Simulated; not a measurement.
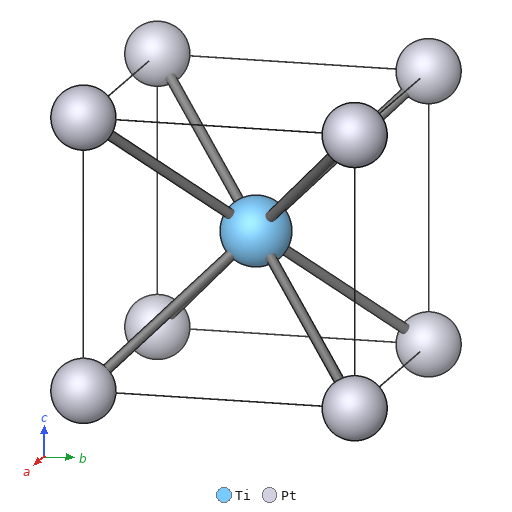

System: TiPt, space group Pm-3m (No. 221). The picture shows the conventional cell.

Starting cell:
```xyz
2
Lattice="3.1920 0.0000 0.0000 0.0000 3.1920 0.0000 0.0000 0.0000 3.1920" Properties=species:S:1:pos:R:3 pbc="T T T"
Ti    1.5960    1.5960    1.5960
Pt    0.0000    0.0000    0.0000
```

How it was computed, with an electronic-structure code: periodic Kohn-Sham DFT of a crystal at fixed atoms, scaled to the stated factor times the given cell; pressure positive in compression. Level: PBE.

```json
{"setting": "method", "value": "frozen-core PAW"}
{"setting": "relativity", "value": "scalar"}
{"setting": "k mesh", "value": "10×10×10"}
{"setting": "occupations", "value": "Fermi–Dirac"}
{"setting": "smearing width", "value": "0.05 eV"}
{"setting": "wave cutoff", "value": "420 eV"}
{"setting": "PAW set", "value": "soft_2"}
```

V(given) is 16.26 Å³/atom.

What does the calculation give for the pressure against V/V(given)? The V/V(given) takes the values 0.950, 0.975, 1.000, 1.025, 1.050.

The pressure falls from 8.1 GPa at V/V(given) 0.950 to −9.5 GPa at 1.050, and changes sign near 0.990. The volume at zero pressure from a fit of the pressures is 16.1 Å³/atom. The bulk modulus from that fit is 184 GPa.

| V/V(given) | pressure (GPa) |
| --- | --- |
| 0.950 | 8.1 |
| 0.975 | 2.8 |
| 1.000 | −1.9 |
| 1.025 | −6.0 |
| 1.050 | −9.5 |

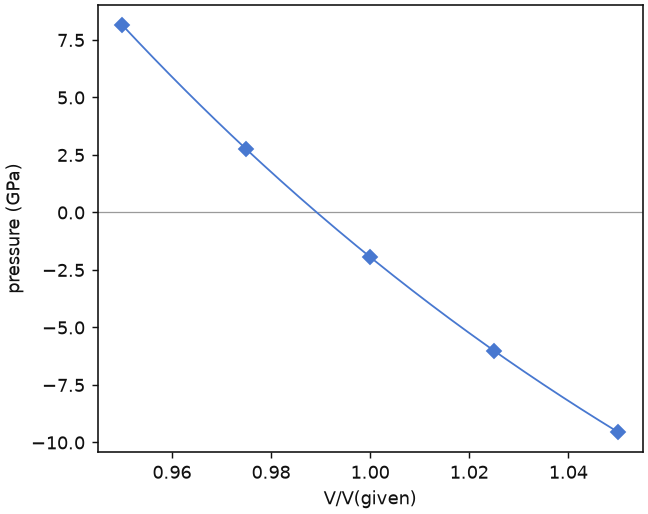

Note: no spin-orbit coupling on heavy atoms.

Time and hardware: 5 timed runs behind this (inputs of 2 atoms) needed 3 to 15 s of wall time each (median 3.2 s), on one thread (processor not recorded). The program was a development build.
